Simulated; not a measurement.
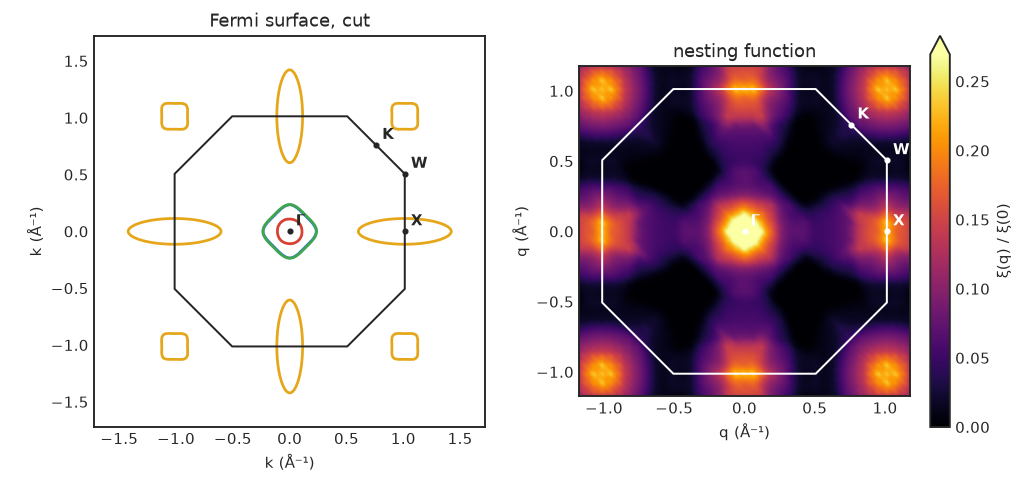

LuBi in space group Fm-3m: a cut of the Fermi surface and the nesting function ξ(q) = Σ δ(ε_k) δ(ε_k+q) over all sheets (each δ a Gaussian as wide as the level changes between mesh points, at least 0.03 eV; heights depend on it), both in the plane through Γ, X and W.

Method: DFT PBE, scalar-relativistic, plane waves, PAW; levels and slopes on a dense k mesh at the converged density. No spin polarisation. The levels come from a k mesh of 32×32×32 points. Unrelaxed database geometry. The cell comes from a database of computed structures, not from a measurement.

Where does the nesting function have its highest maximum apart from q = 0?

Answer. The highest maximum lies near X, at q = (−0.50, 0.03, −0.47) in units of the primitive reciprocal vectors. It reaches 0.24 of the value at q = 0, against a mean of 0.03. A peak of ξ alone doesn't prove an instability there.

Spin-orbit coupling is left out; with Lu and Bi it can split, shift or remove sheets. Necks and pockets thinner than about two mesh steps aren't resolved, so separate pockets may in truth be joined.

The run behind this (2 atoms in its input) took 71 s (wall time) on one thread of Arm Neoverse V1. Launch command: `dft run input.yaml --threads 1 --pin off --max-ram 3072MiB --backend cpu --events-out ev --progress --plain --runs-dir out`. The host was shared, so the time is rough. The program was a development build.
